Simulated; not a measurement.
System: Bi$_{2}$Se$_{3}$, space group R-3m, 5 atoms in the primitive cell. The cell is scaled at fixed shape and fractional positions. At 28.38 Å³/atom, a = 4.143 Å, c = 28.636 Å (hexagonal axes). Level of theory: PBE, SPMS NC, no spin polarisation, no spin-orbit coupling, 8×8×8 k mesh, 816 eV cutoff, Fermi-Dirac smearing of 0.05 eV.

At 28.38 Å³/atom the lowest conduction levels at the points plotted lie 0.21 eV (Γ), 0.64 eV (Z), 0.83 eV (L) and 1.34 eV (F) above the valence top at Γ.

**How does each level move from 26.68 Å³/atom to 30.08 Å³/atom?**

Γ rises by 0.10 eV, Z rises by 0.12 eV, L rises by 0.13 eV and F rises by 0.14 eV. Straight lines against ln V have slopes of +0.8 eV at Γ, +1.0 eV at Z, +1.1 eV at L and +1.1 eV at F. The lowest is the one at Γ, over the whole range, so among these points the gap stays direct.

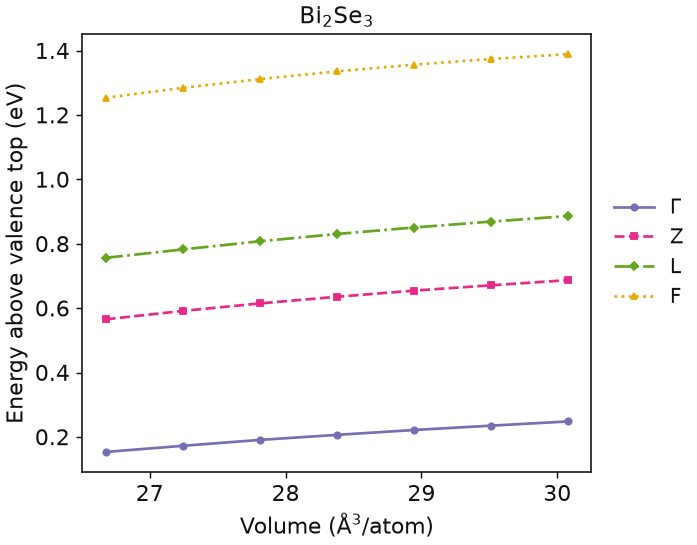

Lowest conduction level at each named k point, counted from the valence-band top at Γ. In reduced coordinates of the cell that was run, Z is (0.5, 0.5, 0.5), L is (0.5, 0, 0) and F is (0.5, 0.5, 0).

| volume | Γ (eV) | Z (eV) | L (eV) | F (eV) | pressure (GPa) |
| --- | --- | --- | --- | --- | --- |
| 26.68 Å³/atom | 0.15 | 0.57 | 0.76 | 1.25 | 7.5 |
| 27.24 Å³/atom | 0.17 | 0.59 | 0.78 | 1.28 | 5.7 |
| 27.81 Å³/atom | 0.19 | 0.61 | 0.81 | 1.31 | 4.1 |
| 28.38 Å³/atom | 0.21 | 0.64 | 0.83 | 1.34 | 2.7 |
| 28.95 Å³/atom | 0.22 | 0.65 | 0.85 | 1.36 | 1.4 |
| 29.51 Å³/atom | 0.24 | 0.67 | 0.87 | 1.37 | 0.2 |
| 30.08 Å³/atom | 0.25 | 0.69 | 0.89 | 1.39 | −0.9 |

Spin-orbit coupling is left out, which matters for Bi and Se and can close so small a gap. With spin-orbit coupling the bands at Γ invert, which makes this a topological insulator.

Time and hardware: 7 timed runs behind this (PBE single point; inputs of 5 atoms) took 24 to 40 s of wall time each (median 35 s), on 2 threads of Arm Neoverse V1. Launch command: `dft run input.yaml --threads 2 --pin off --max-ram 5120MiB --backend cpu --events-out ev --progress --plain --runs-dir out`. The hosts were shared with other jobs. The program was a development build.
